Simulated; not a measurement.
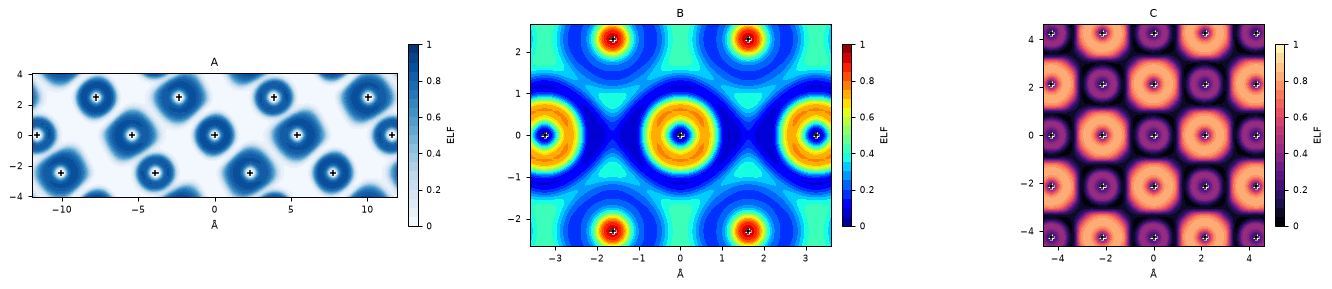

The electron localisation function of 3 systems, each on a plane through atoms (crosses mark nuclei in the plane).

Level of theory: DFT PBE, scalar-relativistic, plane waves, PAW.

System 1: RbLaS$_{2}$, the (110) plane of the conventional cell. Space group R-3m; started from the NaFeO2 prototype.

```
Rb La S
1.0
     4.26740    0.00000    0.00000
    -2.13370    3.69567    0.00000
     0.00000    0.00000   23.23842
Rb La S
3 3 6
Direct
  0.33333 0.66667 0.16667
  0.00000 0.00000 0.50000
  0.66667 0.33333 0.83333
  0.00000 0.00000 0.00000
  0.66667 0.33333 0.33333
  0.33333 0.66667 0.66667
  0.00000 0.00000 0.26670
  0.66667 0.33333 0.60003
  0.33333 0.66667 0.93337
  0.66667 0.33333 0.06663
  0.33333 0.66667 0.39997
  0.00000 0.00000 0.73330
```

System 2: MgO, the (100) plane of the conventional cell. Space group Fm-3m; started from the MgO prototype.

```
CELL_PARAMETERS angstrom
4.27030 0.00000 0.00000
0.00000 4.27030 0.00000
0.00000 0.00000 4.27030
ATOMIC_POSITIONS crystal
Mg 0.00000 0.00000 0.00000
Mg 0.50000 0.50000 0.00000
Mg 0.50000 0.00000 0.50000
Mg 0.00000 0.50000 0.50000
O 0.50000 0.00000 0.00000
O 0.00000 0.50000 0.00000
O 0.00000 0.00000 0.50000
O 0.50000 0.50000 0.50000
```

System 3: ScCu, the (101) plane of the conventional cell. Space group Pm-3m; started from the CsCl prototype; computed without spin polarisation.

```
Sc Cu
1.0
     3.25600    0.00000    0.00000
     0.00000    3.25600    0.00000
     0.00000    0.00000    3.25600
Sc Cu
1 1
Direct
  0.00000 0.00000 0.00000
  0.50000 0.50000 0.50000
```

Q: Match each panel to its system.

A: Panel A is system 1, RbLaS$_{2}$: the plane holds Rb, La and S. La–S (2.91 Å): the ELF peaks at about 0.85 in the valence shell of S, 0.8 Å from its nucleus, and drops to about 0.20 between the two atoms (a closed-shell, largely ionic contact). Panel B is system 3, ScCu: the plane holds Sc and Cu. Sc–Cu (2.82 Å): the ELF is about 0.25 at the midpoint; no localised pair shows between them. Panel C is system 2, MgO: the plane holds Mg and O. Mg–O (2.14 Å): the ELF peaks at about 0.85 in the valence shell of O, 0.6 Å from its nucleus, and is about 0.35 at the midpoint: a largely ionic contact.

Run times: 3 timed runs behind this (PBE single point; inputs of 2 to 4 atoms) took 2.1 to 18 s of wall time each, on 4 threads of Intel Xeon at 2.7 GHz. Launch command: `dft run input.yaml --threads 4 --pin off --max-ram 9216MiB --backend cpu --events-out ev --progress --plain --runs-dir out`. The hosts were shared, so the times are rough. The program was a development build.
